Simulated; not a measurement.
## Geometry relaxation of TiSi (part 2 of 3)

The same run, continued: TiSi (slab, 24 atoms in the cell); DFT PBE, scalar-relativistic, plane waves, PAW, no spin polarisation; cutoff 420 eV, 10×5×1 k-mesh, Gaussian smearing of 0.1 eV. The structure derives from an entry of the Crystallography Open Database. It belongs to a series of runs on one base structure; here: (0 0 1) slab, atoms relaxed.

Geometry of the input (Å; fractional positions):
```
3.6297  0.0000  0.0000
0.0000  7.6277  0.0000
0.0000  0.0000  25.5593
Ti 0.0000  0.5000  0.2934
Ti 0.0000  0.0000  0.2934
Si 0.5000  0.7500  0.2934
Si 0.5000  0.2500  0.2934
Ti 0.5000  0.5000  0.3761
Ti 0.5000  0.0000  0.3761
Si 0.0000  0.2500  0.3761
Si 0.0000  0.7500  0.3761
Ti 0.0000  0.5000  0.4587
Ti 0.0000  0.0000  0.4587
Si 0.5000  0.7500  0.4587
Si 0.5000  0.2500  0.4587
Ti 0.5000  0.5000  0.5413
Ti 0.5000  0.0000  0.5413
Si 0.0000  0.2500  0.5413
Si 0.0000  0.7500  0.5413
Ti 0.0000  0.5000  0.6239
Ti 0.0000  0.0000  0.6239
Si 0.5000  0.7500  0.6239
Si 0.5000  0.2500  0.6239
Ti 0.5000  0.5000  0.7066
Ti 0.5000  0.0000  0.7066
Si 0.0000  0.2500  0.7066
Si 0.0000  0.7500  0.7066
```

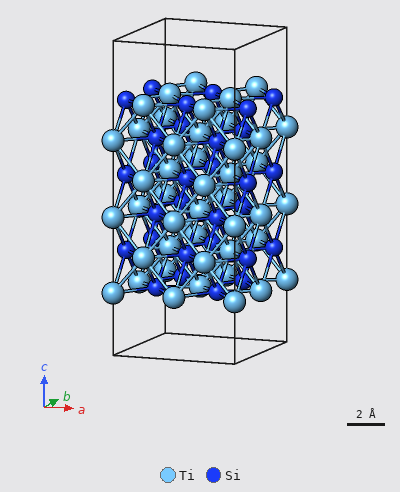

*The geometry at step 4 of the log (ball-and-stick view of the 2 × 1 repeat of the cell, with the vacuum cut short, seen slightly off an axis).*

What the program printed, continued:
```
SCF iter   1: F=—  HF=-37634.657518 eV  |F-HF|=—  |Δ(HF+E_count)|=         —  Δρ=5.59e-3  dr2=1.16e0  ethr=5.69e-4  p=-0.000 e·Å  D=-1.04e-7 V/Å  ΔV_dip=0.00 eV  dr2_dipole=2.60e-9  V_vac-E_F(+/−)=3.68/3.68 eV  ⟨swp⟩=1.7  Hψ=6491  notcnv=0  defer=220
efield: sawtooth ramp at fractional position 0.9800 (handed on by an earlier solve), width 0.0400; the density the first Hamiltonian is built on has a dipole p = -0.000 e·Å; the dipole correction subtracts the counter field D = -1.04e-7 V/Å, which shifts the + side's vacuum level by +0.00 eV against the − side's; the planar-averaged density in the ramp window peaks in size at 1.5e-6 e/Å³
preconditioner: auto → LDOS  [metal: Δε(μ)=0.005 eV  Ē_g=4.897 eV  σ=0.100 eV  W_gap=0.03  n_scr=130 (ndim 8)  ℏωp=13.7 eV  f_vac=0.438  D(μ)=16.77/eV (n_scr^D=114)  β→1.0]
SCF iter   2: F=—  HF=-37634.616695 eV  |F-HF|=—  |Δ(HF+E_count)|=   4.08e-2  Δρ=2.43e-3  dr2=1.12e-1  ethr=5.69e-4  p=-0.000 e·Å  D=-2.55e-5 V/Å  ΔV_dip=0.00 eV  dr2_dipole=1.06e-5  V_vac-E_F(+/−)=3.58/3.58 eV  ⟨swp⟩=2.2  Hψ=2806  notcnv=0  defer=220
SCF iter   3: F=—  HF=-37634.601626 eV  |F-HF|=—  |Δ(HF+E_count)|=   1.51e-2  Δρ=1.07e-3  dr2=3.46e-2  ethr=5.84e-5  p=0.000 e·Å  D=9.93e-6 V/Å  ΔV_dip=-0.00 eV  dr2_dipole=3.08e-6  V_vac-E_F(+/−)=3.62/3.62 eV  ⟨swp⟩=3.0  Hψ=3925  notcnv=0  defer=220
SCF iter   4: F=—  HF=-37634.596846 eV  |F-HF|=—  |Δ(HF+E_count)|=   4.78e-3  Δρ=3.05e-4  dr2=3.55e-3  ethr=1.80e-5  p=0.000 e·Å  D=5.85e-6 V/Å  ΔV_dip=-0.00 eV  dr2_dipole=3.83e-7  V_vac-E_F(+/−)=3.60/3.60 eV  ⟨swp⟩=2.1  Hψ=2857  notcnv=0  defer=220
SCF iter   5: F=—  HF=-37634.596200 eV  |F-HF|=—  |Δ(HF+E_count)|=   6.46e-4  Δρ=7.94e-5  dr2=2.06e-4  ethr=1.85e-6  p=0.000 e·Å  D=1.16e-6 V/Å  ΔV_dip=-0.00 eV  dr2_dipole=6.59e-8  V_vac-E_F(+/−)=3.59/3.59 eV  ⟨swp⟩=2.2  Hψ=2989  notcnv=0  defer=219
SCF iter   6: F=-37634.596201 eV  HF=-37634.596203 eV  |F-HF|=2.19e-6  |Δ(HF+E_count)|=   2.95e-6  Δρ=1.64e-5  dr2=6.36e-6  ethr=7.76e-9  p=0.000 e·Å  D=1.42e-6 V/Å  ΔV_dip=-0.00 eV  dr2_dipole=3.55e-9  V_vac-E_F(+/−)=3.58/3.58 eV  ⟨swp⟩=24.5  Hψ=24946  notcnv=0
SCF 2 converged in 6 iterations: F = -37634.596201 eV  dr2 = 6.36e-6
relax step   2: F+E_penalty+E_count = -37634.59620126 eV  Δ(F+E_penalty+E_count) = -1.550e-1 eV  max|allowed force component| = 9.064e-2 eV/Å  Δτ_max = 0.0829 Å  (6 SCF iters, dr2 threshold 1.49e-5 eV, accepted)
SCF iter   1: F=—  HF=-37634.605996 eV  |F-HF|=—  |Δ(HF+E_count)|=         —  Δρ=1.62e-3  dr2=8.04e-2  ethr=6.29e-4  p=0.000 e·Å  D=1.42e-6 V/Å  ΔV_dip=-0.00 eV  dr2_dipole=3.01e-10  V_vac-E_F(+/−)=3.58/3.58 eV  ⟨swp⟩=2.0  Hψ=3246  notcnv=0  defer=230
efield: sawtooth ramp at fractional position 0.9800 (handed on by an earlier solve), width 0.0400; the density the first Hamiltonian is built on has a dipole p = 0.000 e·Å; the dipole correction subtracts the counter field D = 1.42e-6 V/Å, which shifts the + side's vacuum level by -0.00 eV against the − side's; the planar-averaged density in the ramp window peaks in size at 1.3e-6 e/Å³
preconditioner: auto → LDOS  [metal: Δε(μ)=0.018 eV  Ē_g=4.876 eV  σ=0.100 eV  W_gap=0.10  n_scr=130 (ndim 8)  ℏωp=13.7 eV  f_vac=0.437  D(μ)=16.73/eV (n_scr^D=114)  β→1.0]
SCF iter   2: F=—  HF=-37634.605573 eV  |F-HF|=—  |Δ(HF+E_count)|=   4.23e-4  Δρ=5.59e-4  dr2=5.82e-3  ethr=4.19e-5  p=0.000 e·Å  D=4.32e-6 V/Å  ΔV_dip=-0.00 eV  dr2_dipole=4.81e-8  V_vac-E_F(+/−)=3.58/3.58 eV  ⟨swp⟩=2.0  Hψ=2770  notcnv=0  defer=226
SCF iter   3: F=—  HF=-37634.605138 eV  |F-HF|=—  |Δ(HF+E_count)|=   4.34e-4  Δρ=2.27e-4  dr2=9.43e-4  ethr=3.03e-6  p=-0.000 e·Å  D=-3.52e-6 V/Å  ΔV_dip=0.00 eV  dr2_dipole=1.63e-8  V_vac-E_F(+/−)=3.56/3.56 eV  ⟨swp⟩=3.4  Hψ=3991  notcnv=0  defer=226
SCF iter   4: F=—  HF=-37634.605065 eV  |F-HF|=—  |Δ(HF+E_count)|=   7.32e-5  Δρ=4.18e-5  dr2=3.84e-5  ethr=4.91e-7  p=-0.000 e·Å  D=-1.50e-7 V/Å  ΔV_dip=0.00 eV  dr2_dipole=4.88e-10  V_vac-E_F(+/−)=3.56/3.56 eV  ⟨swp⟩=2.7  Hψ=3410  notcnv=0  defer=226
SCF iter   5: F=—  HF=-37634.604778 eV  |F-HF|=—  |Δ(HF+E_count)|=   2.88e-4  Δρ=1.40e-5  dr2=4.55e-6  ethr=2.00e-8  p=-0.000 e·Å  D=-1.34e-7 V/Å  ΔV_dip=0.00 eV  dr2_dipole=7.07e-10  V_vac-E_F(+/−)=3.56/3.56 eV  ⟨swp⟩=2.2  Hψ=2683  notcnv=0  defer=226
SCF iter   6: F=-37634.604778 eV  HF=-37634.604778 eV  |F-HF|=4.49e-8  |Δ(HF+E_count)|=   6.67e-7  Δρ=3.96e-6  dr2=1.81e-7  ethr=2.67e-10  p=-0.000 e·Å  D=-1.06e-7 V/Å  ΔV_dip=0.00 eV  dr2_dipole=1.39e-10  V_vac-E_F(+/−)=3.56/3.56 eV  ⟨swp⟩=20.3  Hψ=21041  notcnv=0
SCF 3 converged in 6 iterations: F = -37634.604778 eV  dr2 = 1.81e-7
relax step   3: F+E_penalty+E_count = -37634.60477814 eV  Δ(F+E_penalty+E_count) = -8.577e-3 eV  max|allowed force component| = 6.131e-2 eV/Å  Δτ_max = 0.0247 Å  (6 SCF iters, dr2 threshold 5.13e-7 eV, accepted)
SCF iter   1: F=—  HF=-37634.610148 eV  |F-HF|=—  |Δ(HF+E_count)|=         —  Δρ=7.09e-4  dr2=1.70e-2  ethr=1.32e-4  p=-0.000 e·Å  D=-1.06e-7 V/Å  ΔV_dip=0.00 eV  dr2_dipole=2.02e-9  V_vac-E_F(+/−)=3.56/3.56 eV  ⟨swp⟩=2.1  Hψ=3505  notcnv=0  defer=103
efield: sawtooth ramp at fractional position 0.9800 (handed on by an earlier solve), width 0.0400; the density the first Hamiltonian is built on has a dipole p = -0.000 e·Å; the dipole correction subtracts the counter field D = -1.06e-7 V/Å, which shifts the + side's vacuum level by +0.00 eV against the − side's; the planar-averaged density in the ramp window peaks in size at 1.4e-6 e/Å³
preconditioner: auto → LDOS  [metal: Δε(μ)=0.016 eV  Ē_g=4.880 eV  σ=0.100 eV  W_gap=0.09  n_scr=130 (ndim 8)  ℏωp=13.7 eV  f_vac=0.438  D(μ)=16.62/eV (n_scr^D=114)  β→1.0]
SCF iter   2: F=—  HF=-37634.609760 eV  |F-HF|=—  |Δ(HF+E_count)|=   3.88e-4  Δρ=3.58e-4  dr2=2.72e-3  ethr=8.83e-6  p=-0.000 e·Å  D=-2.04e-6 V/Å  ΔV_dip=0.00 eV  dr2_dipole=3.28e-8  V_vac-E_F(+/−)=3.56/3.56 eV  ⟨swp⟩=2.2  Hψ=3303  notcnv=0  defer=99
SCF iter   3: F=—  HF=-37634.609293 eV  |F-HF|=—  |Δ(HF+E_count)|=   4.67e-4  Δρ=1.31e-4  dr2=4.56e-4  ethr=1.42e-6  p=0.000 e·Å  D=2.46e-7 V/Å  ΔV_dip=-0.00 eV  dr2_dipole=3.87e-10  V_vac-E_F(+/−)=3.56/3.56 eV  ⟨swp⟩=2.9  Hψ=3603  notcnv=0  defer=99
SCF iter   4: F=—  HF=-37634.609220 eV  |F-HF|=—  |Δ(HF+E_count)|=   7.39e-5  Δρ=2.93e-5  dr2=2.51e-5  ethr=2.38e-7  p=0.000 e·Å  D=3.15e-7 V/Å  ΔV_dip=-0.00 eV  dr2_dipole=8.64e-10  V_vac-E_F(+/−)=3.56/3.56 eV  ⟨swp⟩=2.9  Hψ=3481  notcnv=0  defer=99
SCF iter   5: F=—  HF=-37634.608956 eV  |F-HF|=—  |Δ(HF+E_count)|=   2.64e-4  Δρ=6.53e-6  dr2=8.63e-7  ethr=1.31e-8  p=-0.000 e·Å  D=-8.00e-8 V/Å  ΔV_dip=0.00 eV  dr2_dipole=1.88e-9  V_vac-E_F(+/−)=3.56/3.56 eV  ⟨swp⟩=2.0  Hψ=2916  notcnv=0  defer=99
SCF iter   6: F=-37634.608957 eV  HF=-37634.608957 eV  |F-HF|=1.15e-9  |Δ(HF+E_count)|=   7.17e-7  Δρ=2.09e-6  dr2=4.27e-8  ethr=5.21e-11  p=0.000 e·Å  D=2.93e-8 V/Å  ΔV_dip=-0.00 eV  dr2_dipole=1.39e-10  V_vac-E_F(+/−)=3.56/3.56 eV  ⟨swp⟩=20.7  Hψ=19383  notcnv=0
SCF 4 converged in 6 iterations: F = -37634.608957 eV  dr2 = 4.27e-8
relax step   4: F+E_penalty+E_count = -37634.60895666 eV  Δ(F+E_penalty+E_count) = -4.179e-3 eV  max|allowed force component| = 2.472e-2 eV/Å  Δτ_max = 0.0160 Å  (6 SCF iters, accepted)
SCF iter   1: F=—  HF=-37634.610304 eV  |F-HF|=—  |Δ(HF+E_count)|=         —  Δρ=5.68e-4  dr2=4.91e-3  ethr=4.25e-5  p=0.000 e·Å  D=2.93e-8 V/Å  ΔV_dip=-0.00 eV  dr2_dipole=1.44e-9  V_vac-E_F(+/−)=3.56/3.56 eV  ⟨swp⟩=2.1  Hψ=3558  notcnv=0  defer=39
efield: sawtooth ramp at fractional position 0.9800 (handed on by an earlier solve), width 0.0400; the density the first Hamiltonian is built on has a dipole p = 0.000 e·Å; the dipole correction subtracts the counter field D = 2.93e-8 V/Å, which shifts the + side's vacuum level by -0.00 eV against the − side's; the planar-averaged density in the ramp window peaks in size at 1.5e-6 e/Å³
preconditioner: auto → LDOS  [metal: Δε(μ)=0.056 eV  Ē_g=4.882 eV  σ=0.100 eV  W_gap=0.30  n_scr=130 (ndim 8)  ℏωp=13.7 eV  f_vac=0.438  D(μ)=16.68/eV (n_scr^D=114)  β→1.0]
SCF iter   2: F=—  HF=-37634.610147 eV  |F-HF|=—  |Δ(HF+E_count)|=   1.57e-4  Δρ=1.81e-4  dr2=4.41e-4  ethr=2.56e-6  p=-0.000 e·Å  D=-1.25e-6 V/Å  ΔV_dip=0.00 eV  dr2_dipole=5.33e-9  V_vac-E_F(+/−)=3.56/3.56 eV  ⟨swp⟩=2.0  Hψ=3098  notcnv=0  defer=39
SCF iter   3: F=—  HF=-37634.610117 eV  |F-HF|=—  |Δ(HF+E_count)|=   3.01e-5  Δρ=6.82e-5  dr2=6.08e-5  ethr=2.30e-7  p=0.000 e·Å  D=1.48e-6 V/Å  ΔV_dip=-0.00 eV  dr2_dipole=7.39e-9  V_vac-E_F(+/−)=3.56/3.56 eV  ⟨swp⟩=2.9  Hψ=3413  notcnv=0  defer=39
SCF iter   4: F=—  HF=-37634.609849 eV  |F-HF|=—  |Δ(HF+E_count)|=   2.67e-4  Δρ=1.00e-5  dr2=1.27e-6  ethr=3.17e-8  p=-0.000 e·Å  D=-1.22e-7 V/Å  ΔV_dip=0.00 eV  dr2_dipole=7.93e-10  V_vac-E_F(+/−)=3.56/3.56 eV  ⟨swp⟩=3.2  Hψ=3706  notcnv=0  defer=39
SCF iter   5: F=—  HF=-37634.609850 eV  |F-HF|=—  |Δ(HF+E_count)|=   3.70e-7  Δρ=3.83e-6  dr2=2.04e-7  ethr=5.21e-11  p=-0.000 e·Å  D=-1.71e-8 V/Å  ΔV_dip=0.00 eV  dr2_dipole=9.55e-11  V_vac-E_F(+/−)=3.56/3.56 eV  ⟨swp⟩=20.7  Hψ=20066  notcnv=0
SCF iter   6: F=-37634.609850 eV  HF=-37634.609850 eV  |F-HF|=5.85e-9  |Δ(HF+E_count)|=   6.74e-8  Δρ=1.05e-6  dr2=1.54e-8  ethr=5.21e-11  p=-0.000 e·Å  D=-1.53e-8 V/Å  ΔV_dip=0.00 eV  dr2_dipole=1.71e-11  V_vac-E_F(+/−)=3.56/3.56 eV  ⟨swp⟩=11.1  Hψ=15059  notcnv=0
SCF 5 converged in 6 iterations: F = -37634.609850 eV  dr2 = 1.54e-8
relax step   5: F+E_penalty+E_count = -37634.60984973 eV  Δ(F+E_penalty+E_count) = -8.931e-4 eV  max|allowed force component| = 7.259e-3 eV/Å  Δτ_max = 0.0099 Å  (6 SCF iters, accepted)
WARN: The output density's exchange-correlation potential varies sharply where the density is thin. Do not read a vacuum level from v_tot or v_xc, or from such a field of the output density. On a cell that repeats whose density bears no net charge and no dipole along the vacuum's axis use v_es (v_loc + v_h of the components); under efield.dipole_correction with no amplitude use v_es + v_field, which holds any external_charges[].barrier, or the levels of the report's work_function block, which leave it out; under a non-zero efield.amplitude the vacuum is tilted and has no level; on a cell that repeats and bears such a dipole with no correction it is tilted too, and efield.dipole_correction with no amplitude gives each side of its ramp a level where efield: is served; in a cell that repeats whose density bears a net charge (total_charge, or a fill off its count) it is curved and has none; of a slab under crystal.periodic whose density bears no net charge use v_es, which has a level on each side, short of where the two are joined; of another it falls or rises all the way out and has none; of a slab beside external_charges read slab_vacuum_level instead, which it has where they leave it neutral. The grid or the basis barely resolves most such structure, and the values can differ between equally converged runs; as a rule a tighter scf.convergence.dr2_threshold does not remove it. Where the density itself ripples (under the LDA too) a higher basis.ecutwfc lessens it. The files hold the spikes' plane waves up to the density's cutoff. Files: v_tot_of_output_density and the like, and their columns of v_z.tsv (output.write_potential); v_xc_of_output_density and the like, and their columns of v_comp_z.tsv (output.write_potential_components). Measured: with its Gaussian average of σ = 0.25 Å subtracted twice, the exchange-correlation potential is over 0.1 eV at 460 of the grid points where the equally averaged density (valence and model cores) is under 1e-3 e/Å³, and 0.335 eV at the most among them, at an averaged density of 6.3e-8 e/Å³. The input density's (outcome.potential() and, of a run that writes arrays, v_tot and v_xc) is over 0.1 eV, so measured, at 12 points of its own thin density, 0.107 eV at the most. See output.write_potential in the manual, Limitations
SCF converged after 6 iterations
Free energy (F): -37634.609850 eV
Harris-Foulkes:  -37634.609850 eV  (|F-HF|=5.85e-9)
Internal energy: -37634.526599 eV  (E = F + TS)
E sigma→0 (E₀):  -37634.568224 eV
Entropy (-TS):   -0.083251 eV (-3.469 meV/atom)
Fermi energy:    4.903391 eV
Dipole field:    D = -0.000003 V/Å  (p = -0.000012 e·Å, saw-weighted, corrected)
Work function:   Φ+ = 3.5630 eV   Φ− = 3.5629 eV
Levels:          The Fermi level and band energies are counted from a zero that moves with the ramp; work functions are not
--- Per-component energies (eV) ---
  E_band       = -3169.762459
  E_kinetic    = 3779.378437
  E_local      = -142241.336506  (includes V_loc(G=0)·N_el)
  E_nonlocal   = 409.601180
  E_hartree    = 69506.705692
  E_xc         = -1845.692069
  E_vxc        = -2043.118181  (∫ρ·V_xc dr)
  E_paw        = -18728.403001  (= ΣΔE_a)
  E_vpaw       = -2087.709275  (= ΣTr[D̂ρ^β])
  E_aug_tail   = 0.001662  (compensation charges beyond the density's cutoff)
  E_efield     = 0.000000  (sawtooth field / dipole correction)
  E_vefield    = 0.000000  (∫n·V_field dr)
  E_ewald      = 51485.218008
  E_smearing   = -0.083251  (= −TS)
  E_closure    = -0.000000  (closes the sum)
  Σ components = -37634.609850   (vs F -37634.609850, Δ=0.00e0)
--- Forces (eV/Å), atoms counted from 1 ---
  atom   1  Ti     0.00000000     0.00000000     0.00051204
  atom   2  Ti     0.00000000     0.00000000     0.00051204
  atom   3  Si     0.00000000    -0.00000000    -0.00031129
  atom   4  Si     0.00000000    -0.00000000    -0.00031129
  atom   5  Ti     0.00000000    -0.00000000    -0.00724691
  atom   6  Ti    -0.00000000    -0.00000000    -0.00724691
  atom   7  Si     0.00000000     0.00000000     0.00350486
  atom   8  Si     0.00000000     0.00000000     0.00350486
  atom   9  Ti     0.00000000     0.00000000     0.00407795
  atom  10  Ti     0.00000000     0.00000000     0.00407795
  atom  11  Si     0.00000000     0.00000000     0.00238209
  atom  12  Si     0.00000000     0.00000000     0.00238209
  atom  13  Ti     0.00000000    -0.00000000    -0.00408575
  atom  14  Ti     0.00000000    -0.00000000    -0.00408575
  atom  15  Si     0.00000000    -0.00000000    -0.00238204
  atom  16  Si    -0.00000000    -0.00000000    -0.00238204
  atom  17  Ti     0.00000000     0.00000000     0.00725902
  atom  18  Ti     0.00000000     0.00000000     0.00725902
  atom  19  Si     0.00000000    -0.00000000    -0.00349940
  atom  20  Si    -0.00000000    -0.00000000    -0.00349940
  atom  21  Ti     0.00000000    -0.00000000    -0.00051396
  atom  22  Ti     0.00000000    -0.00000000    -0.00051396
  atom  23  Si     0.00000000     0.00000000     0.00030494
  atom  24  Si     0.00000000     0.00000000     0.00030494
  max |Σ_I F_I| component: 3.10e-6 eV/Å
--- Band table (eV; the first three rows and the last of 18) ---
  k-point 0: bands = ["-52.1616", "-52.1616", "-52.1603", "-52.1603", "-51.7887", "-51.7870", "-51.7379", "-51.7364", "-51.6477", "-51.6462", "-51.6431", "-51.6416", "-28.5937", "-28.5933", "-28.5907", "-28.5904", "-28.4645", "-28.4645", "-28.4341", "-28.4340", "-28.3532", "-28.3527", "-28.3506", "-28.3501", "-28.2381", "-28.1997", "-28.1843", "-28.1768", "-28.1724", "-28.1512", "-28.1177", "-28.1159", "-28.1126", "-28.1074", "-28.0865", "-28.0785", "-28.0026", "-28.0009", "-27.9999", "-27.9971", "-27.8686", "-27.8663", "-27.8275", "-27.8255", "-27.8024", "-27.7993", "-27.7313", "-27.7292", "-6.6420", "-6.1429", "-5.3595", "-5.2681", "-4.9878", "-4.3091", "-3.7320", "-2.8860", "-2.3679", "-1.5288", "-1.3694", "-1.2548", "-0.8199", "0.0109", "0.4971", "0.9578", "1.2293", "1.2606", "1.3681", "1.5449", "1.6955", "2.0343", "2.1327", "2.4945", "2.6970", "2.7898", "2.9080", "2.9568", "2.9619", "3.1283", "3.3830", "3.4119", "3.4587", "3.5207", "3.5628", "3.6336", "3.7691", "3.8068", "3.8194", "3.9458", "4.1456", "4.2337", "4.4006", "4.5748", "4.6454", "4.6901", "4.8672", "5.0366", "5.1971", "5.2351", "5.2371", "5.2421", "5.4282", "5.4974", "5.5031", "5.5747", "5.6761", "5.7068", "5.8018", "5.8712", "5.8784", "5.9015", "6.1397", "6.1467", "6.1484", "6.2116", "6.2156", "6.2330", "6.3452", "6.3470", "6.4118", "6.4569"]
```

Time and hardware: the PBE relaxation behind this (24 atoms in its input) took 21 min on 2 threads of Arm Neoverse N1, with a peak memory of 1.9 GiB. Command: `dft run input.yaml --threads 2 --pin off --max-ram 5120MiB --backend cpu --events-out ev --progress --plain --runs-dir out`. The host was shared, so the time is rough. The program was a development build.
